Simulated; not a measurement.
System: RbAu, space group Pm-3m (No. 221).

Structure:
```yaml
crystal:
  lattice:
    - [4.09800, 0.00000, 0.00000]
    - [0.00000, 4.09800, 0.00000]
    - [0.00000, 0.00000, 4.09800]
  atoms:
    - { symbol: Rb, position: [0.50000, 0.50000, 0.50000] }
    - { symbol: Au, position: [0.00000, 0.00000, 0.00000] }
```

Method: all atoms of one element of a crystal moved along a line, all else fixed, by plane-wave density functional theory with PAW datasets, free energies less that of the undisturbed cell; scalar-relativistic. Level: LDA, no spin polarisation.

- wave cutoff: 420 eV
- k mesh: 8×8×8
- occupations: Gaussian
- smearing width: 0.03 eV
- k shift: (0, 0, 0) (mesh steps)
- start: as given
- moved element: Rb
- direction: (−0.5774, −0.5774, −0.5774) (Cartesian unit vector)

The points at displacement −0.225, −0.075, 0.15 and 0.3 follow from computed ones by symmetry.

What does the calculation give for the energy change against displacement? The displacement takes the values −0.3000, −0.2250, −0.1500, −0.0750, 0.0000, 0.0375, 0.0750, 0.1125, 0.1500, 0.1875, 0.2250, 0.2625, 0.3000 Å.

The energy change is 0.0371 eV/cell at displacement −0.3000 Å and 0.0371 eV/cell at 0.3000 Å; the lowest computed point is at displacement 0.0000 Å (0.0000 eV/cell). The harmonic force constant k (E = k x²/2 near the start) is 0.758 eV/Å².

```tsv
displacement (Å)	energy change (eV/cell)
-0.3000	0.0371
-0.2250	0.0201
-0.1500	0.0087
-0.0750	0.0021
0.0000	0.0000
0.0375	0.0005
0.0750	0.0021
0.1125	0.0049
0.1500	0.0087
0.1875	0.0138
0.2250	0.0201
0.2625	0.0279
0.3000	0.0371
```

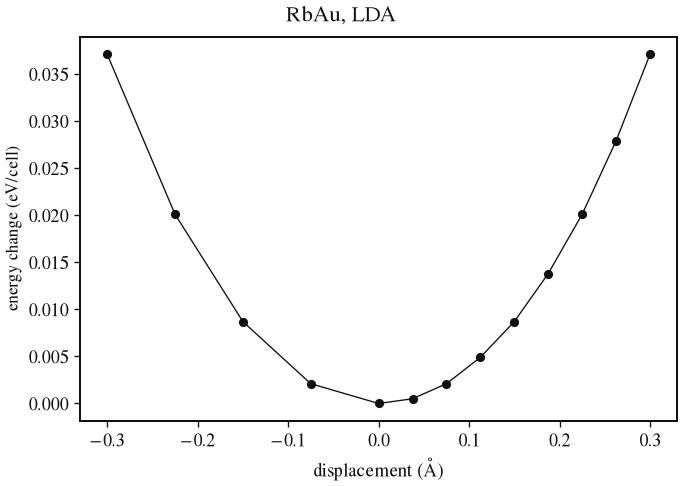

Note: reference crystal is not relaxed.

Timing: 9 of the runs behind this (LDA single point; inputs of 2 atoms) took 2.4 to 3.4 s of wall time each (median 2.5 s), on one thread of Arm Neoverse V1 (where recorded). Launch command of the longest: `dft run input.yaml --threads 1 --pin off --max-ram 1228MiB --backend cpu --events-out ev --progress --plain --runs-dir out`. Some hosts were shared, and the program was a development build.
